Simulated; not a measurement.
Phonon calculation, with input and output: BePd (part 1 of 2)

- system: BePd (Pm-3m, 2 atoms in the cell)
- method: DFT PBE, scalar-relativistic, plane waves, PAW, no spin polarisation

The structure derives from an entry of the Crystallography Open Database. It belongs to a series of runs on one base structure; here: electron-phonon coupling, resistivity and closed forms of Tc. Figures and captions count atoms from 1; the log counts them from 0 in places.

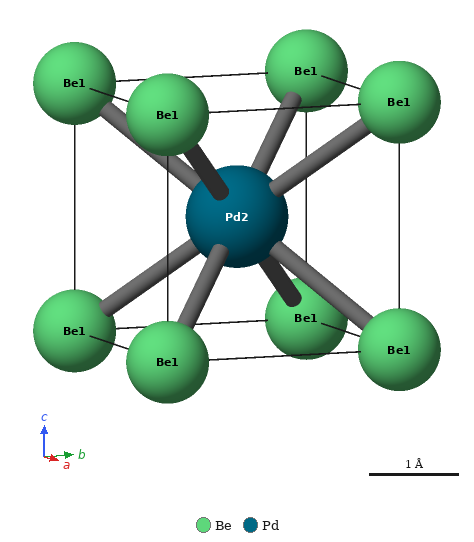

*The structure as given in the input (ball-and-stick view of the cell of the calculation, seen slightly off an axis; atoms are numbered from 1 in the order of the input).*

Near neighbours in the crystal (not all of them lie inside the picture): Be has 8 Pd at 2.45 Å; Pd has 8 Be at 2.45 Å.

Input
```yaml
crystal:
  lattice:
    - [2.8299465276, 0.0, 0.0]
    - [0.0, 2.8299465276, 0.0]
    - [0.0, 0.0, 2.8299465276]
  atoms:
    - { symbol: Be, position: [0.0, 0.0, 0.0] }
    - { symbol: Pd, position: [0.5, 0.5, 0.5] }
basis:
  ecutwfc: 420
  ecutrho_ratio: 4
kpoints:
  mp_grid: { grid: [12, 12, 12] }
hamiltonian:
  xc: pbe
scf:
  occupations: { method: methfessel_paxton, width: 0.2 }
output: {}
phonons:
  supercell: [2, 2, 2]
  qpath:
    path:
      - [[0.0, 0.0, 0.0], [0.0, 0.5, 0.0], [0.5, 0.5, 0.0], [0.0, 0.0, 0.0], [0.5, 0.5, 0.5], [0.0, 0.5, 0.0]]
      - [[0.5, 0.5, 0.5], [0.5, 0.5, 0.0]]
    npoints: 6
  electrical_resistivity: { mesh: [24, 24, 24], temperatures: [50, 100, 200, 300, 500] }
  superconductivity: { mesh: [24, 24, 24], eliashberg_equations: false }
```

Run on 8 threads of AMD EPYC (Zen 3), 32 GiB of memory available, shared host.

Launched with:
```bash
dft run input.yaml --threads 8 --pin off --max-ram 15360MiB --backend cpu --events-out ev --progress --plain --runs-dir out
```

Log
```
Engine: dft, x86_64-unknown-linux-gnu
Pseudopotentials: kind: paw
Pseudopotential: Be, paw, valence charge 2, recommended cutoff 420 eV (normal), Be.paw
Pseudopotential: Pd, paw, valence charge 18, recommended cutoff 420 eV (normal), Pd.paw
Functional definition: PBE
  parameter kappa = 0.804
  parameter beta = 0.06672455060314922
  exchange = pbe_x(kappa = kappa, mu = beta*pi^2/3)
  correlation = pbe_c(beta = beta)
Crystal: 16 atoms, lattice volume = 181.311 Å³
Basis set: ecut = 420 eV, 3575 PW (Γ), exchange–correlation on 80×80×80 points (8 copies of the dense FFT grid, shifted against one another)
Bands: 112, of which v1, the nominal top of the filled ones, is band 80 counted from 1 (79 counted from 0)
Symmetry: 384 space group operations
k-points: 20 of 216
Non-local potential: Be, projectors of the file, l = 0: 2, l = 1: 2, l = 2: 1
Non-local potential: Pd, projectors of the file, l = 0: 2, l = 1: 2, l = 2: 2, l = 3: 1
PAW form: soft (Blöchl's): semilocal exchange-correlation on the pseudo side does not see the compensation charge
PAW one-centre angular grid: Be, 110 points (default); XC on 64 Gauss nodes
PAW one-centre angular grid: Pd, 590 points (default); XC on 64 Gauss nodes
Initial density: handed on by an earlier stage of this run
Initial wavefunctions: those handed on with the density
Functional: x = pbe(κ = 0.804, μ = 0.2195149727645171), c = pbe(β = 0.06672455060314922)
SCF iter   1: F=—  HF=-56534.148678 eV  |F-HF|=—  |Δ(HF+E_count)|=         —  Δρ=5.42e-8  dr2=7.49e-12  ethr=1.00e-12  ⟨swp⟩=3.0  Hψ=5472  notcnv=0  defer=4
preconditioner: auto → Kerker (q_TF=auto, 2.672 Å⁻¹)  [metal: Δε(μ)=0.043 eV  Ē_g=10.452 eV  σ=0.200 eV  W_gap=0.18  n_scr=56 (ndim 8)  ℏωp=27.0 eV  f_vac=0.000  D(μ)=8.04/eV (n_scr^D=80)]
SCF iter   2: F=-56534.148678 eV  HF=-56534.148678 eV  |F-HF|=7.28e-12  |Δ(HF+E_count)|=  1.46e-11  S|Δr|=    0.00e0  Δρ=2.83e-8  dr2=1.94e-12  ethr=1.00e-12  ⟨swp⟩=5.5  Hψ=5099  notcnv=0
SCF 1 converged in 2 iterations: F = -56534.148678 eV  dr2 = 1.94e-12
  greatest PAW one-centre occupation: 0.999 electrons in one spin orbital (limit 2), on the Pd atom at site 15 (counted from 0), in its partial waves of l = 0
Crystal: 2 atoms, lattice volume = 22.664 Å³
Basis set: ecut = 420 eV, 461 PW (Γ), exchange–correlation on 40×40×40 points (8 copies of the dense FFT grid, shifted against one another)
Bands: 14, of which v1, the nominal top of the filled ones, is band 10 counted from 1 (9 counted from 0)
Symmetry: 48 space group operations
k-points: 84 of 1728
Initial density: read from a saved state, or passed on in memory by an earlier SCF of this step, an earlier step, the calling program or the single point that the run made first
Initial wavefunctions: pseudopotential atomic-orbital guess
iter 1 solved again at ethr=6.30e-8 eV; its pass at ethr=3.10e-3 eV (dr2=1.26e-5 eV) is discarded
SCF iter   1: F=—  HF=-7066.768583 eV  |F-HF|=—  |Δ(HF+E_count)|=         —  Δρ=1.34e-6  dr2=3.57e-10  ethr=6.30e-8  ⟨swp⟩=2.8  Hψ=9435  notcnv=0
eigensolver tolerance schedule: the retry pair's looser diagonalisation over-reported the residual by 35255.15 of it (diagonalisation noise at 2.53 of the residual, at the tolerance the schedule requests for it); recorded, not acted on — ethr = c·dr2/N_el stays at c = 1.0e-1
preconditioner: auto → none  [metal: Δε(μ)=0.043 eV  Ē_g=10.634 eV  σ=0.200 eV  W_gap=0.18  n_scr=6 (ndim 8)  ℏωp=27.0 eV  f_vac=0.000  D(μ)=1.00/eV (n_scr^D=6)]
SCF iter   2: F=-7066.768585 eV  HF=-7066.768585 eV  |F-HF|=1.39e-10  |Δ(HF+E_count)|=   2.14e-6  S|Δr|=    0.00e0  Δρ=9.04e-7  dr2=1.90e-10  ethr=1.79e-12  ⟨swp⟩=4.8  Hψ=4436  notcnv=0
SCF 2 converged in 2 iterations: F = -7066.768585 eV  dr2 = 1.90e-10
  greatest PAW one-centre occupation: 0.999 electrons in one spin orbital (limit 2), on the Pd atom at site 1 (counted from 0), in its partial waves of l = 0
phonons: the bands overlap, so this run is a metal and interpolates without the dipole-dipole term. If the crystal is really an insulator or semiconductor, its LO-TO splitting is missing
Symmetry: 6 space group operations
k-points: 32 of 216 (time reversal used)
iter 1 solved again at ethr=7.59e-9 eV; its pass at ethr=3.10e-3 eV (dr2=1.21e-5 eV) is discarded
SCF iter   1: F=—  HF=-56534.148651 eV  |F-HF|=—  |Δ(HF+E_count)|=         —  Δρ=5.82e-5  dr2=1.32e-5  ethr=7.59e-9  ⟨swp⟩=2.2  Hψ=11588  notcnv=0  defer=36
SCF iter   2: F=—  HF=-56534.148666 eV  |F-HF|=—  |Δ(HF+E_count)|=   1.49e-5  S|Δr|=    0.00e0  Δρ=3.67e-5  dr2=5.98e-6  ethr=7.59e-9  ⟨swp⟩=1.2  Hψ=2830  notcnv=0  defer=36
SCF iter   3: F=—  HF=-56534.148664 eV  |F-HF|=—  |Δ(HF+E_count)|=   1.88e-6  S|Δr|=    0.00e0  Δρ=7.91e-6  dr2=2.65e-7  ethr=3.74e-9  ⟨swp⟩=2.0  Hψ=4379  notcnv=0  defer=36
SCF iter   4: F=—  HF=-56534.148664 eV  |F-HF|=—  |Δ(HF+E_count)|=   7.34e-8  S|Δr|=    0.00e0  Δρ=3.22e-6  dr2=4.83e-8  ethr=1.66e-10  ⟨swp⟩=2.0  Hψ=4352  notcnv=0  defer=36
SCF iter   5: F=—  HF=-56534.148664 eV  |F-HF|=—  |Δ(HF+E_count)|=   5.11e-9  S|Δr|=    0.00e0  Δρ=9.96e-7  dr2=6.23e-9  ethr=3.02e-11  ⟨swp⟩=1.7  Hψ=2875  notcnv=0  defer=36
SCF iter   6: F=—  HF=-56534.148664 eV  |F-HF|=—  |Δ(HF+E_count)|=   1.11e-9  S|Δr|=    0.00e0  Δρ=3.23e-7  dr2=5.86e-10  ethr=3.89e-12  ⟨swp⟩=2.1  Hψ=3769  notcnv=0  defer=36
SCF iter   7: F=—  HF=-56534.148664 eV  |F-HF|=—  |Δ(HF+E_count)|=  9.46e-11  S|Δr|=    0.00e0  Δρ=9.08e-8  dr2=2.84e-11  ethr=1.00e-12  ⟨swp⟩=1.3  Hψ=2847  notcnv=0  defer=36
SCF iter   8: F=-56534.148664 eV  HF=-56534.148664 eV  |F-HF|=1.46e-11  |Δ(HF+E_count)|=  1.46e-11  S|Δr|=    0.00e0  Δρ=2.37e-8  dr2=8.51e-13  ethr=1.00e-12  ⟨swp⟩=4.6  Hψ=11024  notcnv=0
SCF 3 converged in 8 iterations: F = -56534.148664 eV  dr2 = 8.51e-13
iter 1 solved again at ethr=9.26e-8 eV; its pass at ethr=3.10e-3 eV (dr2=1.48e-4 eV) is discarded
SCF iter   1: F=—  HF=-56534.148642 eV  |F-HF|=—  |Δ(HF+E_count)|=         —  Δρ=1.55e-4  dr2=2.46e-5  ethr=9.26e-8  ⟨swp⟩=2.1  Hψ=12347  notcnv=0  defer=35
SCF iter   2: F=—  HF=-56534.148653 eV  |F-HF|=—  |Δ(HF+E_count)|=   1.10e-5  S|Δr|=    0.00e0  Δρ=8.90e-5  dr2=8.66e-6  ethr=1.54e-8  ⟨swp⟩=1.0  Hψ=2826  notcnv=0  defer=35
SCF iter   3: F=—  HF=-56534.148649 eV  |F-HF|=—  |Δ(HF+E_count)|=   4.55e-6  S|Δr|=    0.00e0  Δρ=8.26e-6  dr2=1.08e-7  ethr=5.42e-9  ⟨swp⟩=2.0  Hψ=4381  notcnv=0  defer=35
SCF iter   4: F=—  HF=-56534.148649 eV  |F-HF|=—  |Δ(HF+E_count)|=   9.82e-9  S|Δr|=    0.00e0  Δρ=2.18e-6  dr2=1.09e-8  ethr=6.77e-11  ⟨swp⟩=2.0  Hψ=4534  notcnv=0  defer=35
SCF iter   5: F=—  HF=-56534.148649 eV  |F-HF|=—  |Δ(HF+E_count)|=   1.47e-9  S|Δr|=    0.00e0  Δρ=8.33e-7  dr2=1.29e-9  ethr=6.81e-12  ⟨swp⟩=2.2  Hψ=4348  notcnv=0  defer=35
SCF iter   6: F=—  HF=-56534.148649 eV  |F-HF|=—  |Δ(HF+E_count)|=  2.98e-10  S|Δr|=    0.00e0  Δρ=2.70e-7  dr2=1.33e-10  ethr=1.00e-12  ⟨swp⟩=2.0  Hψ=4294  notcnv=0  defer=35
SCF iter   7: F=-56534.148649 eV  HF=-56534.148649 eV  |F-HF|=1.46e-11  |Δ(HF+E_count)|=  3.64e-11  S|Δr|=    0.00e0  Δρ=6.01e-8  dr2=3.85e-12  ethr=1.00e-12  ⟨swp⟩=4.0  Hψ=13173  notcnv=0
SCF 4 converged in 7 iterations: F = -56534.148649 eV  dr2 = 3.85e-12
Initial density: superposition of atomic densities (neutral atoms: chi_scale 0, normalization atom), corrected by the library's trained network
SCF iter   1: F=—  HF=-7066.768690 eV  |F-HF|=—  |Δ(HF+E_count)|=         —  Δρ=2.23e-3  dr2=5.49e-4  ethr=1.77e-3  ⟨swp⟩=5.0  Hψ=6441  notcnv=0
preconditioner: auto → none  [metal: Δε(μ)=0.040 eV  Ē_g=10.622 eV  σ=0.200 eV  W_gap=0.17  n_scr=6 (ndim 8)  ℏωp=27.0 eV  f_vac=0.000  D(μ)=1.01/eV (n_scr^D=6)  sad-step TF]
SCF iter   2: F=—  HF=-7066.768613 eV  |F-HF|=—  |Δ(HF+E_count)|=   7.70e-5  S|Δr|=    0.00e0  Δρ=1.42e-3  dr2=3.86e-4  ethr=2.75e-6  ⟨swp⟩=1.8  Hψ=2097  notcnv=0
SCF iter   3: F=—  HF=-7066.768603 eV  |F-HF|=—  |Δ(HF+E_count)|=   1.03e-5  S|Δr|=    0.00e0  Δρ=6.41e-4  dr2=9.58e-5  ethr=1.93e-6  ⟨swp⟩=2.0  Hψ=1635  notcnv=0
SCF iter   4: F=—  HF=-7066.768583 eV  |F-HF|=—  |Δ(HF+E_count)|=   2.00e-5  S|Δr|=    0.00e0  Δρ=9.77e-5  dr2=1.56e-6  ethr=4.79e-7  ⟨swp⟩=2.5  Hψ=1655  notcnv=0
SCF iter   5: F=—  HF=-7066.768585 eV  |F-HF|=—  |Δ(HF+E_count)|=   1.80e-6  S|Δr|=    0.00e0  Δρ=1.29e-5  dr2=1.48e-8  ethr=7.82e-9  ⟨swp⟩=2.4  Hψ=1874  notcnv=0
SCF iter   6: F=—  HF=-7066.768585 eV  |F-HF|=—  |Δ(HF+E_count)|=   4.95e-9  S|Δr|=    0.00e0  Δρ=1.65e-6  dr2=6.29e-10  ethr=7.40e-11  ⟨swp⟩=1.7  Hψ=1633  notcnv=0
SCF iter   7: F=-7066.768585 eV  HF=-7066.768585 eV  |F-HF|=3.64e-11  |Δ(HF+E_count)|=  1.33e-10  S|Δr|=    0.00e0  Δρ=4.23e-7  dr2=4.11e-11  ethr=1.00e-12  ⟨swp⟩=2.4  Hψ=2394  notcnv=0
SCF 5 converged in 7 iterations: F = -7066.768585 eV  dr2 = 4.11e-11
NSCF: frozen V_eff on 455 k-points
SCF converged after 2 iterations
Stability not checked: this state was not tested for a lower state beside it, because cold or Methfessel-Paxton smearing, or corrected tetrahedra, fill the levels in a way that the test cannot read (fill_not_monotonic; see scf.lower_state_search)
Free energy (F): -56534.148678 eV
Harris-Foulkes:  -56534.148678 eV  (|F-HF|=7.28e-12)
Internal energy: -56534.128185 eV  (E = F + TS)
E sigma→0 (E₀):  -56534.143555 eV
Entropy (-TS):   -0.020493 eV (-1.281 meV/atom)
Fermi energy:    16.554173 eV
--- Per-component energies (eV) ---
  E_band       = -1567.460608
  E_kinetic    = 4268.763671
  E_local      = -17830.833379  (includes V_loc(G=0)·N_el)
  E_nonlocal   = 1758.888002
  E_hartree    = 7372.166618
  E_xc         = -1513.148444
  E_vxc        = -1867.552075  (∫ρ·V_xc dr)
  E_paw        = -30473.373646  (= ΣΔE_a)
  E_vpaw       = -2641.061733  (= ΣTr[D̂ρ^β])
  E_aug_tail   = 0.001489  (compensation charges beyond the density's cutoff)
  E_ewald      = -20116.592495
  E_smearing   = -0.020493  (= −TS)
  E_closure    = -0.000000  (closes the sum)
  Σ components = -56534.148678   (vs F -56534.148678, Δ=0.00e0)
--- Forces (eV/Å), atoms counted from 1 ---
  atom   1  Be    -0.00000000    -0.00000000     0.00000000
  atom   2  Pd    -0.00000000     0.00000000     0.00000000
  atom   3  Be    -0.00000000    -0.00000000     0.00000000
  atom   4  Pd    -0.00000000     0.00000000    -0.00000000
  atom   5  Be    -0.00000000     0.00000000     0.00000000
  atom   6  Pd     0.00000000    -0.00000000    -0.00000000
  atom   7  Be    -0.00000000     0.00000000     0.00000000
  atom   8  Pd     0.00000000    -0.00000000     0.00000000
  atom   9  Be    -0.00000000    -0.00000000    -0.00000000
  atom  10  Pd     0.00000000     0.00000000     0.00000000
  atom  11  Be    -0.00000000    -0.00000000    -0.00000000
  atom  12  Pd    -0.00000000    -0.00000000    -0.00000000
  atom  13  Be    -0.00000000     0.00000000    -0.00000000
  atom  14  Pd     0.00000000     0.00000000     0.00000000
  atom  15  Be    -0.00000000     0.00000000     0.00000000
  atom  16  Pd    -0.00000000     0.00000000    -0.00000000
  max |Σ_I F_I| component: 2.44e-28 eV/Å
--- Band table (eV; the first three rows and the last of 20) ---
```

Timing: the PBE phonon run behind this took 37 s on 8 threads of AMD EPYC 7R43 (Zen 3). The machine was shared, and the program was a development build.
